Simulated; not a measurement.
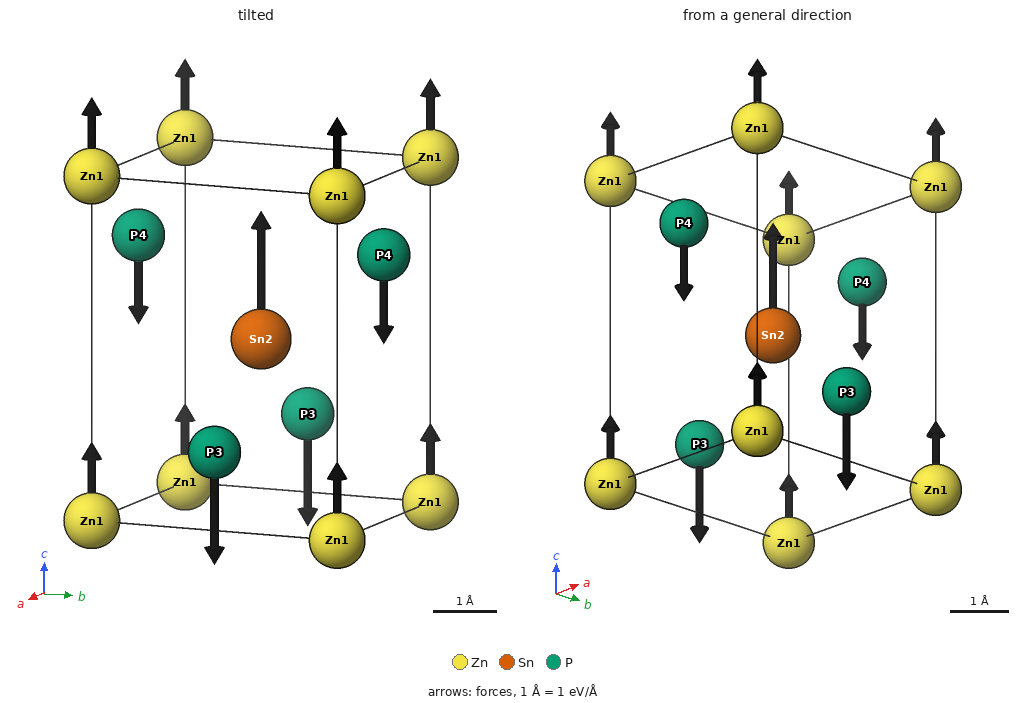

Drawn in the spheres-only manner and seen slightly off an axis and from a general direction. The wireframe shows the simulation cell. The arrows are the computed forces on the atoms.

System: ZnSnP$_{2}$. Level of theory: DFT PBE, scalar-relativistic, plane waves, PAW. Settings were 420 eV cutoff, the zone sampled with 8×8×6 points, Gaussian smearing of 0.05 eV, no spin polarisation.

Judging by the arrows, is the geometry relaxed?

No. The atoms still feel forces of up to about 1.6 eV/Å, far above a usual threshold of 0.01 to 0.03 eV/Å.

How large is the mean force on each element?

Mean magnitudes: about Zn 0.86 eV/Å, Sn 1.6 eV/Å, P 1.2 eV/Å.

The structure was taken from a structure listed in the Materials Project. The cell was then strained or its atoms displaced on purpose. It was run through an electronic-structure code as a DFT input.

The PBE single point behind this (4 atoms in its input) took 18 s of wall time on one thread (processor not recorded). The program was a development build.
